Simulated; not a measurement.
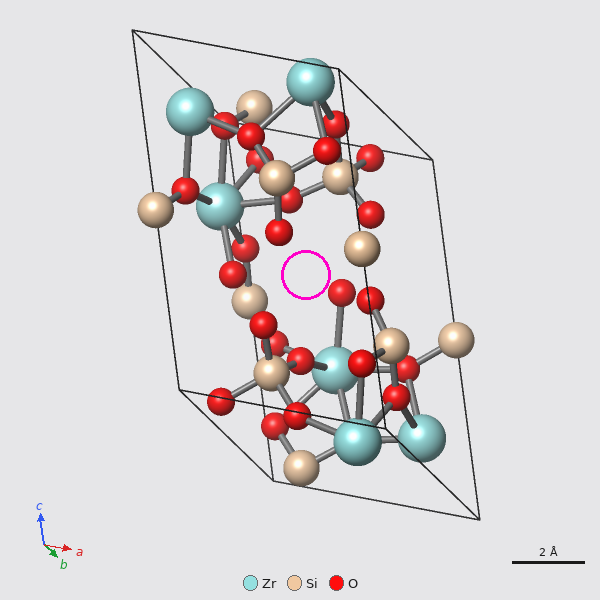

We look at a ball-and-stick model of the crystal from a general direction. The wireframe shows the supercell. The host is ZrSiO₄, in a cell of 36 sites, and the cell is neutral. A ring marks the defect's site.

### What kind of defect was put in?

A zirconium vacancy. Around the empty site lie eight O at about 2.3 to 2.5 Å.

All computed values are from the program, DFT PBE, scalar-relativistic, plane waves, PAW. Settings: wavefunction cutoff 420 eV, a 2×2×2 k-point mesh, Gaussian smearing of 0.02 eV, collinear spins.

### Does the defect carry a magnetic moment?

Yes, a net moment of 4.0 μB per cell in this solution, though bands are partly filled on the k-mesh, so it needn't be a moment of the defect.

The atoms were relaxed in the host's cell with the program, DFT PBE, scalar-relativistic, plane waves, PAW.

The PBE relaxation behind this (35 atoms in its input) needed 1.8 min on 8 threads of Arm Neoverse V1, with a peak memory of 2.6 GiB. The machine was shared, and the program was a development build.
